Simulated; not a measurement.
System: ScF₃, space group Pm-3m (No. 221).

Input file:
```
crystal:
  lattice:
    - [3.7620816547, 0.0, 0.0]
    - [0.0, 3.7620816547, 0.0]
    - [0.0, 0.0, 3.7620816547]
  atoms:
    - { symbol: Sc, position: [0.0, 0.0, 0.0] }
    - { symbol: F, position: [0.5, 0.0, 0.0] }
    - { symbol: F, position: [0.0, 0.5, 0.0] }
    - { symbol: F, position: [0.0, 0.0, 0.5] }
basis:
  ecutwfc: 420
kpoints:
  mp_grid: { grid: [6, 6, 6] }
hamiltonian:
  xc: lda
scf:
  occupations: { method: fixed }
output:
  eigenvalues: true
phonons:
  method: dfpt
  dielectric: true
  rigid_motions: translations
  eigenvectors: true
```

Run as:
```bash
dft run input.yaml --threads 1 --pin off --max-ram 3072MiB --backend cpu --events-out ev --progress --plain --runs-dir out
```

Computed with an electronic-structure code: infrared-active and silent optical phonons at the zone centre of an insulator with atoms at rest in the given cell, intensity summed over the level, zero macroscopic field, imaginary frequencies are negative; PAW. Level: LDA, no spin polarisation.

- wave cutoff: 420 eV
- k mesh: 6×6×6
- occupations: fixed
- pressure: 25 GPa

Describe the result: the infrared spectrum of the zone-centre phonons.

Six modes are imaginary, the softest at 106.0i cm⁻¹, so the structure is dynamically unstable. The strongest infrared line is at 740.1 cm⁻¹, the only infrared-active level among the modes of real frequency.

```tsv
frequency (cm⁻¹)	degeneracy	infrared ((D/Å)²/amu)
-106.0	3	0
-63.8	3	9.04
740.1	3	46.7
```

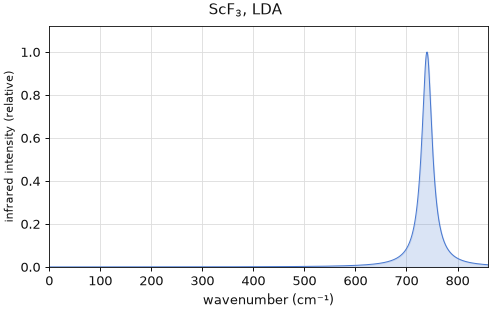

Lines are broadened by Lorentzians of 25 cm⁻¹ full width; the spectrum is scaled to its strongest line. These are zero-field (TO) frequencies; inactive modes don't show. Modes with imaginary frequency are left out of the spectrum.

Time and hardware: the LDA phonon run behind this took 48 s (wall time) on one thread of Arm Neoverse V1, with a peak memory of 0.58 GiB. The host was shared, so the time is rough. The program was a development build.
